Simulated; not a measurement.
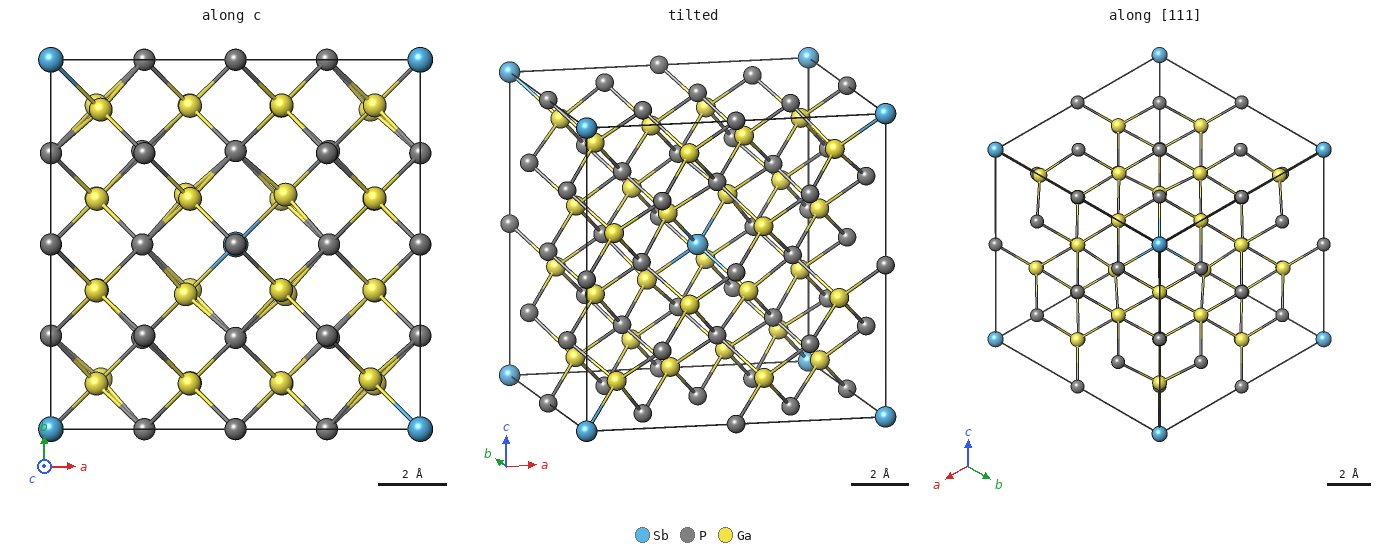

Drawn in the ball-and-stick manner and seen along the c axis, slightly off an axis and along [111]. The edges of the drawn cell (a repeat of the simulation cell) are marked.

What can be read from this drawing?

- It has the composition Ga16SbP15.
- Within 0.01 Å the space group is I-43m (No. 217), body-centred cubic.
- Cell content 32 Ga, 2 Sb, 30 P; Z = 2.
- About every Sb there are four Ga in a tetrahedral arrangement at about 2.6 Å. Around each P lie four Ga in a tetrahedral arrangement at about 2.4 Å.
- The bonds build a three-dimensional framework.

The structure was taken from a structure listed in the Materials Project, repeated into a supercell with a point defect put in. The atoms were relaxed in a fixed cell with DFT PBE, scalar-relativistic, plane waves, PAW.

Time and hardware: the PBE relaxation behind this (32 atoms in its input) took 30 s of wall time on 4 threads of AMD EPYC 9R45 (Zen 5), with a peak memory of 2.5 GiB. The host was shared, and the program was a development build.
